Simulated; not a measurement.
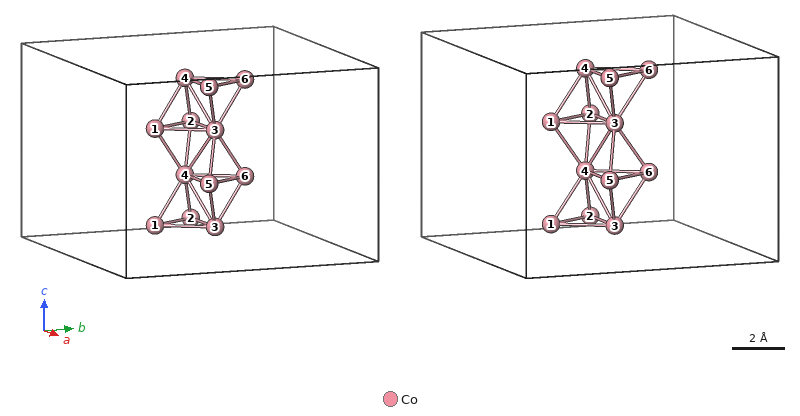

Two geometries of a wire of composition Co, drawn at one scale. One is the start of a relaxation, the other its converged end. Style: ball-and-stick. Shown: the 2 repeat of the cell, with the vacuum cut short, slightly off an axis.

The calculation used an electronic-structure code, DFT PBE, scalar-relativistic, plane waves, PAW. Settings: plane-wave cutoff 420 eV; k-point mesh 1 × 1 × 8; occupations gaussian; smearing width 0.05 eV; collinear spin; cell relaxed at fixed a, b, alpha, beta, gamma; force threshold 0.02 eV/Å; at most 45 steps.

Which of the two is the end point?

Answer. The left one is the relaxed one. Case: wire along [0 0 1], 6 atoms a period. The largest moves relative to the structure's centre, 0.15 Å, are those of Co1, Co2, Co5 and Co6. Along the periodic axis the drawn cell goes c 8.066 → 7.632 Å (−5.4 %). Some distances before and after: Co1–Co2 2.494 → 2.274 Å, Co1–Co4 2.478 → 2.298 Å, Co1–Co3 2.494 → 2.364 Å, Co3–Co4 2.478 → 2.416 Å. Bond angles that change, for instance: Co3–Co5–Co3 108.9° → 112.2°, Co3–Co5–Co4 59.8° → 62.4°. Over 4 accepted moves (5 points after the start) the energy falls by 0.989 eV per cell of the calculation. The largest force component goes from 1.9 to 0.017 eV/Å. The SCF was repeated once at an unchanged geometry on a basis and grid sized afresh for the cell, which shifted the energy by 3.8 meV per cell of the calculation at most.

Limits of the set-up: the k-point mesh may be coarse for a cell with partly filled bands.

Cost: the PBE cell relaxation behind this (6 atoms in its input) needed 2 min on 4 threads of Intel Xeon Platinum 8259CL (Skylake/Cascade Lake), with a peak memory of 1.5 GiB. The command was `dft run input.yaml --threads 4 --pin off --max-ram 9216MiB --backend cpu --events-out ev --progress --plain --runs-dir out`. The host was shared, and the program was a development build.
